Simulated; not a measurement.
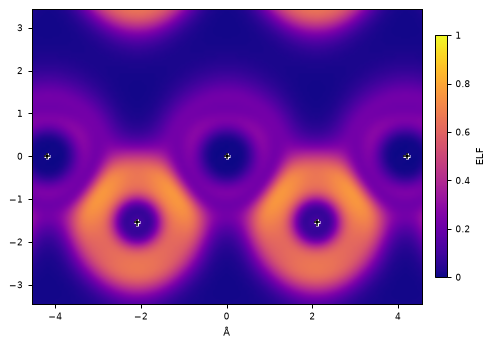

The ELF on a plane through atoms (crosses mark nuclei in the plane).

These are results of DFT PBE, scalar-relativistic, plane waves, PAW, not measurements.

Candidates:
A. WSe2, a = 3.32 Å, b = 3.32 Å, c = 38.63 Å, α = 90.00°, β = 90.00°, γ = 120.00°. Space group P1; a cell that goes back to a database of computed crystals (as listed there, or changed since), not necessarily the ambient phase; not relaxed (largest force 1.2 eV/Å); PAW files of the earlier set (soft_1).
B. InAs, a = 4.20 Å, b = 4.20 Å, c = 6.19 Å, α = 90.00°, β = 90.00°, γ = 90.00°. Space group I-4m2; changed on purpose from its base cell (normal strain along x -0.0400, normal strain along y -0.0400); computed pressure about 5 GPa in this cell; PAW files of the earlier set (soft_1).

Q: Which system is this?

A: Candidate B: InAs on the (100) plane of the conventional cell, which holds In and As. In–As (2.61 Å): the ELF peaks at about 0.75 between the atoms.

Run times: of two timed runs behind this (PBE single point; inputs of 2 to 12 atoms), the shorter took 15 s of wall time and the longer 42 s, on 1 to 4 threads of Intel Xeon Platinum 8259CL (Skylake/Cascade Lake) or Intel Xeon Platinum 8488C (Sapphire Rapids). The hosts were shared with other jobs. The program was a development build.
